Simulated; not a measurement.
System: PtSe₂, space group P-3m1 (No. 164).

The given structure:
```cif
data_structure
_symmetry_space_group_name_H-M 'P 1'
_symmetry_Int_Tables_number 1
_cell_length_a 3.7644
_cell_length_b 3.7644
_cell_length_c 4.8653
_cell_angle_alpha 90.000
_cell_angle_beta 90.000
_cell_angle_gamma 120.000
_cell_volume 59.71
loop_
_atom_site_label
_atom_site_type_symbol
_atom_site_fract_x
_atom_site_fract_y
_atom_site_fract_z
_atom_site_occupancy
Pt1 Pt 0.00000 0.00000 0.00000 1
Se1 Se 0.33333 0.66667 0.26444 1
Se2 Se 0.66667 0.33333 0.73556 1
```

Method: volume and cell lengths of one structure relaxed by several density functionals; plane waves with PAW datasets, Γ-centred k mesh. All runs: no spin polarisation.

| setting | value |
| --- | --- |
| occupations | Gaussian |
| smearing width | 0.1 eV |

The space group named is that of the starting cell.

What does the calculation give for the volume by functional? The cases: LDA; PBE+D3(BJ).

LDA gives 19.242 Å³/atom, PBE+D3(BJ) 19.801 Å³/atom.

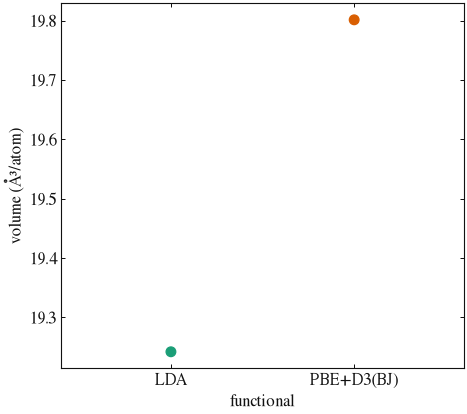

Wall time of the runs with 3 atoms in the input, where recorded: PBE+D3(BJ) cell relaxation, 1.7 min on one thread of AMD EPYC 7R43 (Zen 3); LDA cell relaxation, 3.1 min on one thread of Intel Xeon at 2.5 GHz (Skylake/Cascade Lake). This isn't a like-for-like benchmark. The hosts were shared, so the times are rough. The program was a development build.
